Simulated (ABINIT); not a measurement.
Phonon calculation of Si (part 1 of 2)

System: Si (I4₁/amd, 2 atoms in the cell).
Method: Kohn-Sham DFT of a periodic cell, LDA, PseudoDojo NC SR LDA v0.4.1 standard, no spin polarisation (ABINIT 10.8.3).

The structure derives from a Materials Project entry.

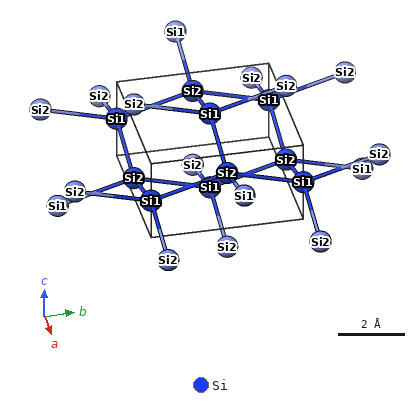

The structure as given in the input (ball-and-stick view of the cell 2 times as large as that of the calculation, set on its symmetry axes, seen at an oblique angle; neighbours outside the cell are drawn fainter; atoms are numbered from 1 in the order of the input). An atom can appear more than once, as a periodic image.

Summary

```csv
quantity,value
outcome,converged
space group (tolerance 0.01 Å),I4₁/amd (141)
electrons treated,8
free energy,−231.5530 eV
Fermi energy,7.969 eV
gap on the k-point mesh,none (metallic)
pressure,−0.99 GPa
largest force (length of the vector),under 0.001 eV/Å
hardware,"1 thread of Arm Neoverse V2, 24 GiB of memory available, shared host"
wall time,34 s
peak memory,0.13 GiB
```

Notes

Points of doubt noted for this run: k mesh coarse for metal response.

Input
```
ndtset 2

pp_dirpath "./"
pseudos "Si.upf"

acell 6.8171093202 6.8171093202 6.8171093202
rprim
    -0.6573525500     0.6573525500     0.3684769329
     0.6573525500    -0.6573525500     0.3684769329
     0.6573525500     0.6573525500    -0.3684769329
ntypat 1
znucl 14
natom 2
typat 1 1
xred
            1/2            1/2            0.0
            1/4            3/4            1/2

ecut 14.0

ngkpt 8 8 8
nshiftk 1
shiftk 0.0 0.0 0.0

ixc 7

nband 12
occopt 3
tsmear 0.00183747

nstep 80

prteig 0
prtebands 0
prtwf 0
prtden 0
prtpot 0

kptopt1 1
tolvrs1 1.0e-15
prtwf1 1
tolwfr1 1.0e-14
nbdbuf1 4
nline1 6

rfphon2 1
rfatpol2 1 2
rfdir2 1 1 1
getwfk2 1
kptopt2 2
nqpt2 1
qpt2 0.0 0.0 0.0
tolvrs2 1.0e-10
```

File mrgddb.in
```
merged_DDB
Si
2
runo_DS1_DDB
runo_DS2_DDB
```

File anaddb.abi
```
ddb_filepath "merged_DDB"
output_file "anaddb.abo"
outdata_prefix "ana"
asr 2
chneut 0
dipdip 0
dieflag 0
enunit 0
eivec 1
nph1l 1
qph1l 0.0 0.0 0.0 1.0
```

Run as:
```bash
abinit run.abi > log 2>&1
mrgddb < mrgddb.in > mrgddb.log 2>&1
anaddb anaddb.abi > anaddb.log 2>&1
```

Log
```
.Version 10.8.3 of ABINIT
 DATASET    1 : space group I4_1/a m d (#141); Bravais tI (body-center tetrag.)
================================================================================
 Values of the parameters that define the memory need for DATASET  1.
     intxc =       0    ionmov =       0      iscf =       7    lmnmax =       6
     lnmax =       6     mgfft =      24  mpssoang =       3    mqgrid =    3001
     natom =       2  nloc_mem =       1    nspden =       1   nspinor =       1
    nsppol =       1      nsym =      16    n1xccc =    2501    ntypat =       1
    occopt =       3   xclevel =       1
       mpw =         516          nfft =       13824          nkpt =          59
================================================================================
================================================================================

 DATASET    2 : space group I4_1/a m d (#141); Bravais tI (body-center tetrag.)
================================================================================
 Values of the parameters that define the memory need for DATASET  2 (RF).
     intxc =       0      iscf =       7    lmnmax =       6     lnmax =       6
     mgfft =      24  mpssoang =       3    mqgrid =    3001     natom =       2
  nloc_mem =       1    nspden =       1   nspinor =       1    nsppol =       1
      nsym =      16    n1xccc =    2501    ntypat =       1    occopt =       3
   xclevel =       1
      nfft =       13824          nkpt =         260
================================================================================
================================================================================

--------------------------------------------------------------------------------
------------- Echo of variables that govern the present computation ------------
--------------------------------------------------------------------------------
 -outvars: echo values of preprocessed input variables --------
            acell      6.8171093202E+00  6.8171093202E+00  6.8171093202E+00 Bohr
              amu      2.80855000E+01
             ecut      1.40000000E+01 Hartree
           getwfk1          0
           getwfk2          1
                       outvar_i_n : Printing only first  50 k-points.
              ixc           7
           jdtset        1    2
                       outvar_i_n : Printing only first  50 k-points.
           kptopt1          1
           kptopt2          2
         kptrlatt        8    0    0      0    8    0      0    0    8
          kptrlen      4.01911605E+01
            natom           2
            nband1         12
            nband2         12
           nbdbuf1          4
           nbdbuf2          2
           ndtset           2
            ngfft          24      24      24
             nkpt1         59
             nkpt2        260
            nline1          6
            nline2          4
             nqpt1          0
             nqpt2          1
            nstep          80
             nsym          16
           ntypat           1
                       prtocc : prtvol=0, do not print more k-points.
                       prtocc : prtvol=0, do not print more k-points.
           occopt           3
        optdriver1          0
        optdriver2          1
           prtden           0
        prtebands           0
           prteig           0
            prtwf1          1
            prtwf2          0
           rfphon1          0
           rfphon2          1
            rprim     -6.5735255000E-01  6.5735255000E-01  3.6847693290E-01
                       6.5735255000E-01 -6.5735255000E-01  3.6847693290E-01
                       6.5735255000E-01  6.5735255000E-01 -3.6847693290E-01
          spgroup         141
           tolvrs1     1.00000000E-15
           tolvrs2     1.00000000E-10
           tolwfr1     1.00000000E-14
           tolwfr2     0.00000000E+00
           tsmear      1.83747000E-03 Hartree
            typat      1  1
                       outvars : Printing only first  50 k-points.
           xangst     -3.8271464984E-17 -3.8271464984E-17  1.3292653888E+00
                       2.3713723030E+00  2.3500188930E-16  6.6463269442E-01
            xcart     -7.2322587257E-17 -7.2322587257E-17  2.5119475336E+00
                       4.4812441953E+00  4.4408920985E-16  1.2559737668E+00
             xred      5.0000000000E-01  5.0000000000E-01 -1.6138952511E-17
                       2.5000000000E-01  7.5000000000E-01  5.0000000000E-01
            znucl       14.00000

================================================================================

 chkinp: Checking input parameters for consistency, jdtset=   1.

 chkinp: Checking input parameters for consistency, jdtset=   2.

================================================================================
== DATASET  1 ==================================================================

--- !DatasetInfo
iteration_state: {dtset: 1, }
dimensions: {natom: 2, nkpt: 59, mband: 12, nsppol: 1, nspinor: 1, nspden: 1, mpw: 516, }
cutoff_energies: {ecut:  14.0, pawecutdg:  -1.0, }
electrons: {nelect:   8.00000000E+00, charge:   0.00000000E+00, occopt:   3.00000000E+00, tsmear:   1.83747000E-03, }
meta: {optdriver: 0, ionmov: 0, optcell: 0, iscf: 7, paral_kgb: 0, }
...

 Exchange-correlation functional for the present dataset will be:
  LDA: Perdew-Wang 92 LSD fit to Ceperley-Alder data - ixc=7
  J.P.Perdew and Y.Wang, PRB 45, 13244 (1992)

 Real(R)+Recip(G) space primitive vectors, cartesian coordinates (Bohr,Bohr^-1):
 R(1)= -4.4812442  4.4812442  2.5119475  G(1)=  0.0000000  0.1115762  0.1990487
 R(2)=  4.4812442 -4.4812442  2.5119475  G(2)=  0.1115762  0.0000000  0.1990487
 R(3)=  4.4812442  4.4812442 -2.5119475  G(3)=  0.1115762  0.1115762  0.0000000
 Unit cell volume ucvol=  2.0177520E+02 bohr^3
 Angles (23,13,12)=  9.78034512E+01  9.78034512E+01  1.36756567E+02 degrees

 getcut: wavevector=  0.0000  0.0000  0.0000  ngfft=  24  24  24
         ecut(hartree)=     14.000   => boxcut(ratio)=   2.09330

--- Pseudopotential description ------------------------------------------------
- pspini: atom type   1  psp file is ./Si.upf
  14.00000   4.00000  180309                  znucl, zion, pspdat
12 -1012 2 -1 1510                            pspcod,pspxc,lmax,lloc,mmax
     nproj     2     2     2

   1.06720633E+02                                ecore*ucvol(ha*bohr**3)
--------------------------------------------------------------------------------

================================================================================

--- !BeginCycle
iteration_state: {dtset: 1, }
solver: {iscf: 7, nstep: 80, nline: 6, wfoptalg: 0, }
tolerances: {tolwfr: 1.00E-14, tolvrs: 1.00E-15, }
...

     iter   Etot(hartree)      deltaE(h)  residm     vres2
 ETOT  1  -8.5066928366368    -8.507E+00 5.004E-03 3.900E-01
 ETOT  2  -8.5094144297671    -2.722E-03 1.520E-08 8.101E-03
 ETOT  3  -8.5094164994239    -2.070E-06 8.520E-08 6.527E-05
 ETOT  4  -8.5094165227907    -2.337E-08 1.298E-09 3.849E-07
 ETOT  5  -8.5094165228956    -1.049E-10 6.875E-12 1.328E-09
 ETOT  6  -8.5094165228960    -3.286E-13 1.927E-14 2.961E-12
 ETOT  7  -8.5094165228960    -2.665E-14 9.830E-15 1.996E-14
 ETOT  8  -8.5094165228959     6.217E-14 9.843E-15 1.175E-16

 At SCF step    8  max residual=  9.84E-15 < tolwfr=  1.00E-14 AND vres2   =  1.18E-16 < tolvrs=  1.00E-15 =>converged.

 Cartesian components of stress tensor (hartree/bohr^3)
  sigma(1 1)=  4.95746241E-05  sigma(3 2)=  0.00000000E+00
  sigma(2 2)=  4.95746241E-05  sigma(3 1)=  0.00000000E+00
  sigma(3 3)=  2.15368051E-06  sigma(2 1)=  0.00000000E+00

--- !ResultsGS
iteration_state: {dtset: 1, }
comment   : Summary of ground state results
lattice_vectors:
- [ -4.4812442,   4.4812442,   2.5119475, ]
- [  4.4812442,  -4.4812442,   2.5119475, ]
- [  4.4812442,   4.4812442,  -2.5119475, ]
lattice_lengths: [   6.81711,    6.81711,    6.81711, ]
lattice_angles: [ 97.803,  97.803, 136.757, ] # degrees, (23, 13, 12)
lattice_volume:   2.0177520E+02
convergence: {deltae:  6.217E-14, res2:  1.175E-16, residm:  9.843E-15, diffor: null, }
etotal    :  -8.50941652E+00
entropy   :   0.00000000E+00
fermie    :   2.92845396E-01
cartesian_stress_tensor: # hartree/bohr^3
- [  4.95746241E-05,   0.00000000E+00,   0.00000000E+00, ]
- [  0.00000000E+00,   4.95746241E-05,   0.00000000E+00, ]
- [  0.00000000E+00,   0.00000000E+00,   2.15368051E-06, ]
pressure_GPa:  -9.9348E-01
xred      :
- [  5.0000E-01,   5.0000E-01,  -1.6139E-17, Si]
- [  2.5000E-01,   7.5000E-01,   5.0000E-01, Si]
cartesian_forces: # hartree/bohr
- [ -0.00000000E+00,  -0.00000000E+00,  -0.00000000E+00, ]
- [ -0.00000000E+00,  -0.00000000E+00,  -0.00000000E+00, ]
force_length_stats: {min:   0.00000000E+00, max:   0.00000000E+00, mean:   0.00000000E+00, }
...

 Integrated electronic density in atomic spheres:
 ------------------------------------------------
 Atom  Sphere_radius  Integrated_density
    1        2.00000          1.74942512
    2        2.00000          1.74942512
================================================================================

 ----iterations are completed or convergence reached----

 Mean square residual over all n,k,spin=   24.309E-16; max=  98.429E-16
 reduced coordinates (array xred) for    2 atoms
       0.500000000000      0.500000000000     -0.000000000000
       0.250000000000      0.750000000000      0.500000000000
 rms dE/dt=  0.0000E+00; max dE/dt=  0.0000E+00; dE/dt below (all hartree)
    1       0.000000000000      0.000000000000      0.000000000000
    2       0.000000000000      0.000000000000      0.000000000000

 cartesian coordinates (angstrom) at end:
    1     -0.00000000000000    -0.00000000000000     1.32926538883756
    2      2.37137230301536     0.00000000000000     0.66463269441878

 cartesian forces (hartree/bohr) at end:
    1     -0.00000000000000    -0.00000000000000    -0.00000000000000
    2     -0.00000000000000    -0.00000000000000    -0.00000000000000
 frms,max,avg= 0.0000000E+00 0.0000000E+00   0.000E+00  0.000E+00  0.000E+00 h/b
```
